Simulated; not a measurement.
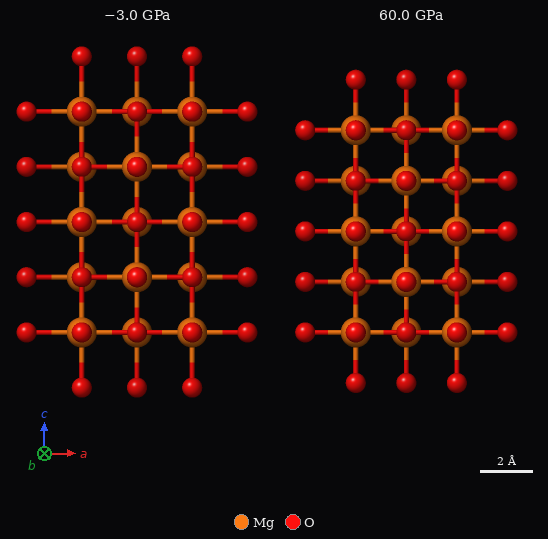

A crystal of MgO (set up in Fm-3m), relaxed (cell and atoms) at several target pressures. The picture shows the first and the last member. A ball-and-stick model of the conventional cell (4 times the calculation's cell), repeated 1 × 1 × 2 with one cell outlined, seen along the b axis. Lengths and directions refer to the drawn axes.

Computed with an electronic-structure code: DFT PBE, scalar-relativistic, plane waves, PAW. Set-up: plane-wave cutoff 420 eV; k-point mesh 10 × 10 × 10; occupations gaussian; smearing width 0.02 eV; no spin polarisation; cell and atoms relaxed; force threshold 0.008 eV/Å.

| pressure (GPa) | volume (Å³/atom) | a (Å) | band gap (eV) |
| --- | --- | --- | --- |
| −3.0 | 9.829 | 4.284 | 4.27 |
| 0.0 | 9.620 | 4.254 | 4.46 |
| 3.0 | ? | ? | ? |
| 8.0 | 9.165 | 4.185 | 4.93 |
| 15.0 | 8.841 | 4.135 | 5.30 |
| 30.0 | 8.295 | 4.049 | 5.98 |
| 60.0 | 7.542 | 3.922 | 7.11 |

### Fill in the missing row.

Murnaghan's form V = V₀(1 + B′P/B₀)^(−1/B′), with V₀ = 9.620 Å³ from the row at zero pressure, fits the other rows with B₀ = 151 GPa and B′ = 3.78 (largest miss 0.008 Å³). At 3.0 GPa it gives 9.620 × (1 + 3.78 × 3.0/151)^(−1/3.78) = 9.437 Å³ per atom. The calculation gives 9.433 Å³/atom (a = 4.226 Å). The estimate is 0.004 Å³/atom too high. For the gap a parabola through the rows −3.0, 0.0, 8.0 gives 4.64 eV, and the calculation 4.65 eV (semilocal gaps, lower than measured ones as a rule). From the first member to the last: Mg–Mg 3.029 → 2.773 Å, Mg–O 2.142 → 1.961 Å.

The whole series:

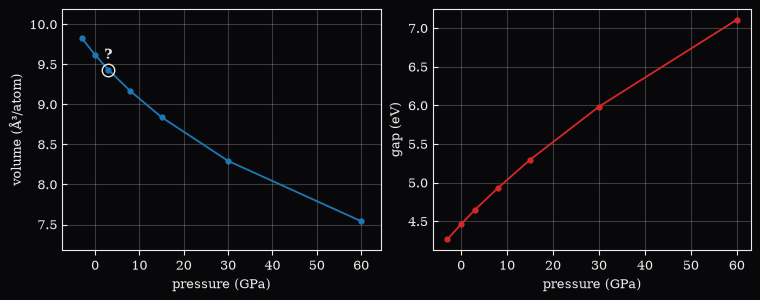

Timing: 7 of the runs behind this (inputs of 2 atoms) took 2.1 to 2.6 s of wall time each (median 2.3 s), on 1 to 4 threads of Arm Neoverse V1 or Intel Xeon Platinum 8488C (Sapphire Rapids). Of these: PBE cell relaxation, 2.6 s on 4 threads. Launch command of the longest: `dft run input.yaml --threads 4 --pin off --max-ram 6144MiB --backend cpu --events-out ev --progress --plain --runs-dir out`. The hosts were shared with other jobs. The program was a development build.
